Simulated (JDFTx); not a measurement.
## A series of single points on SrCl2

System: SrCl2 (3 atoms in the cell).
Method: Kohn-Sham DFT of a periodic cell, PBEsol, PseudoDojo-SR-PBEsol-0.4.1-standard, no spin polarisation (JDFTx 1.7.0 (patched build)).

The 7 runs differ only in the geometry, by an even scaling of the cell at fixed fractional positions. The structure derives from an entry of the Crystallography Open Database.

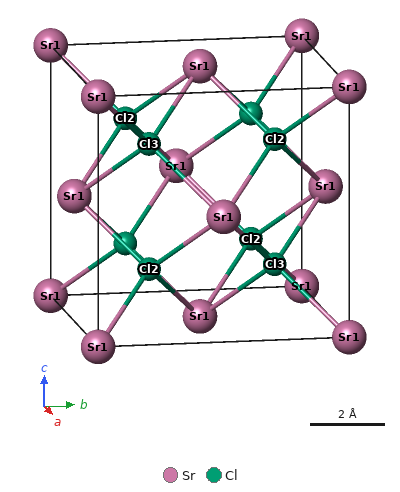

Figure 1. The structure of run 4 (ball-and-stick view of the cell 4 times as large as that of the calculation, set on its symmetry axes, seen slightly off an axis; atoms are numbered from 1 in the order of the input).

## Input of run 4
```
lattice \
    0.0000000000     6.5920261268     6.5920261268 \
    6.5920261268     0.0000000000     6.5920261268 \
    6.5920261268     6.5920261268     0.0000000000
coords-type Lattice
ion Sr     0.0000000000     0.0000000000     0.0000000000 1
ion Cl     0.7500000000     0.7500000000     0.7500000000 1
ion Cl     0.2500000000     0.2500000000     0.2500000000 1

ion-species pseudo/Sr.upf
ion-species pseudo/Cl.upf
elec-cutoff 34 272
elec-ex-corr gga-PBEsol
kpoint-folding 7 7 7
elec-smearing Fermi 0.0018374661
elec-n-bands 18
electronic-SCF nIterations 100 energyDiffThreshold 1e-09
electronic-minimize nIterations 30 energyDiffThreshold 1e-7
forces-output-coords Cartesian

dump-name run.$VAR
dump End Ecomponents EigStats BandEigs Kpoints Forces Stress ElecDensity Dtot KEdensity
```

Command:
```bash
jdftx -c 1 -i SrCl2.in -o SrCl2.out
```

Run 6 differs from it as follows:
```diff
-    0.0000000000     6.5920261268     6.5920261268 \
-    6.5920261268     0.0000000000     6.5920261268 \
-    6.5920261268     6.5920261268     0.0000000000
+    0.0000000000     6.6787732606     6.6787732606 \
+    6.6787732606     0.0000000000     6.6787732606 \
+    6.6787732606     6.6787732606     0.0000000000
```

## Results, with one run withheld

| run | volume per atom (Å³) | free energy per atom, from the lowest run given (meV) | pressure (GPa) | gap on the mesh (eV) |
| --- | --- | --- | --- | --- |
| 1 | 26.601 | 3.04 | 1.29 | 5.41 |
| 2 | 27.167 | 0.04 | 0.41 | 5.33 |
| 3 | 27.733 | 0.00 | −0.38 | 5.25 |
| 4 | 28.299 | 2.58 | −1.08 | 5.18 |
| 5 | 28.865 | 7.51 | −1.71 | 5.10 |
| 6 | 29.431 | ? | ? | ? |
| 7 | 29.997 | 23.40 | −2.76 | 4.96 |

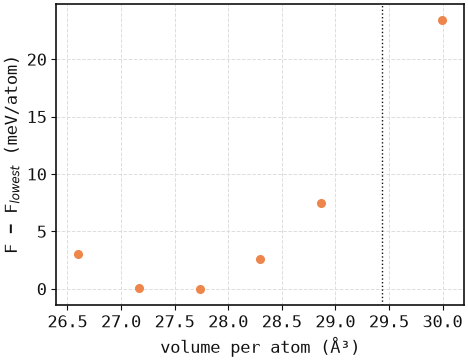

Figure 2. Free energy per atom of the runs given; the dotted line marks run 6.

Fit the runs given and predict run 6.

A cubic polynomial in V^(−2/3) (the Birch–Murnaghan form), fitted to the 6 runs given, misses them by under 0.01 meV per atom. With x = V^(−2/3) − 0.10826 Å⁻², it reads F = 1.2564 − 1956.9 x + 6.0126e+05 x² + 1.6989e+06 x³ (meV per atom). At run 6 it gives 14.52 meV per atom, and the run itself gives 14.52. The slope of the fit gives a pressure −dF/dV of −2.26 GPa there, and the run prints −2.26 GPa. The fit has its minimum at 27.456 Å³ per atom, where V d²F/dV² gives 38.2 GPa: the bulk modulus at this level, since symmetry fixes the shape and the positions. The gap on the mesh goes, without turning, from 5.41 eV in run 1 to 4.96 eV in run 7; run 6 has 5.03 eV. These are gaps of this functional on this mesh, which can miss the band edges; they aren't the measured gap.

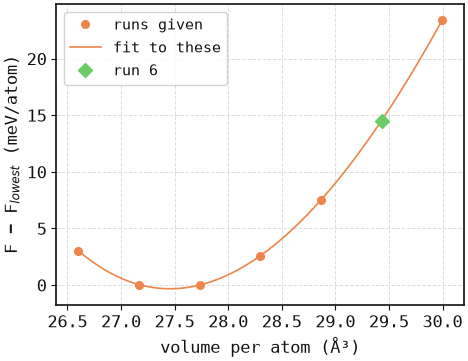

Figure 3. The fit and the withheld run.

## Some lines of the output (run 6)
```
[...]
unit cell volume = 595.827
     Etot =      -61.2940962543595020
        F =      -61.2940962543595020
	HOMO-LUMO gap: +0.184969
	Optical gap  : +0.195726 at state 0 ( [ +0.000000 +0.000000 +0.000000 ] spin 0 )
```

Time and hardware: 7 timed runs behind this (PBEsol equation of state; inputs of 3 atoms) took 76 s to 1.9 min of wall time each (median 1.8 min), on one thread of Intel Xeon Platinum 8375C (Ice Lake). The hosts were shared, so the times are rough.
